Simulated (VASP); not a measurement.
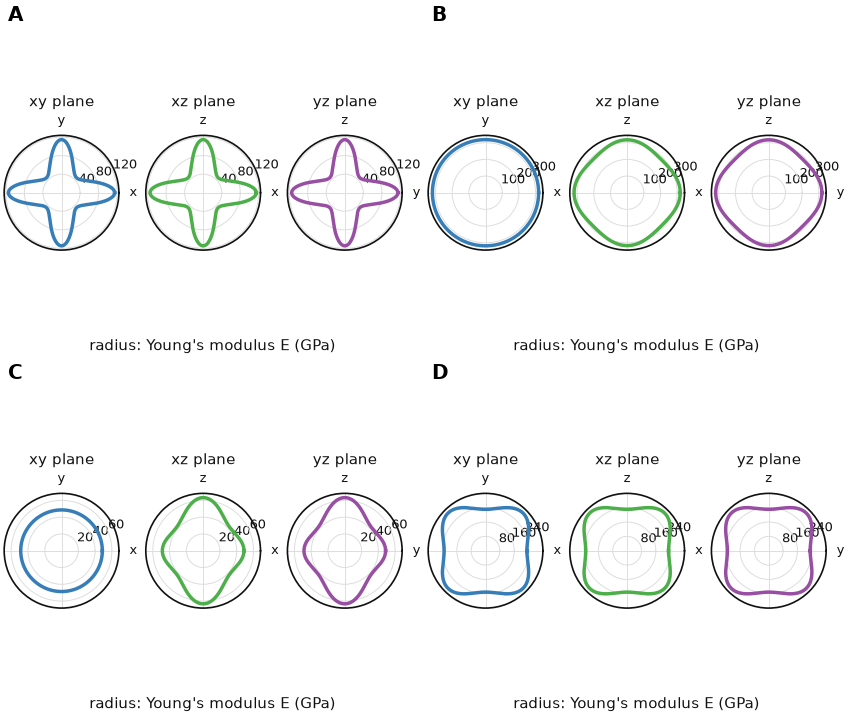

Each panel shows the Young's modulus as a function of direction in the xy, xz and yz planes for one of these solids: AlN, P6_3mc (No. 186), 10.6 Å³/atom; CdS, P6_3mc (No. 186), 26.2 Å³/atom; MgO, Fm-3m (No. 225), 9.6 Å³/atom; SnTe, Fm-3m (No. 225), 32.9 Å³/atom.

Method: plane-wave DFT, no spin polarisation; elastic constants in Voigt order on the axes of the given cell (VASP 6.6.1). Level: PBE.

Q: Match the panels to the solids.

A: A is SnTe (E along x, y, z: 115, 115, 115 GPa); B is AlN (E along x, y, z: 318, 318, 317 GPa); C is CdS (E along x, y, z: 48.6, 48.6, 63.3 GPa); D is MgO (E along x, y, z: 231, 231, 231 GPa).

For SnTe, limits of the calculation: imaginary modes.

Run times: 4 timed runs behind this (PBE elastic-constant) needed 3.1 to 56 min of wall time each, on 1 to 2 MPI ranks of AMD EPYC 9R14 (Zen 4) or Intel Xeon 6975P-C (Granite Rapids). Shared hosts.
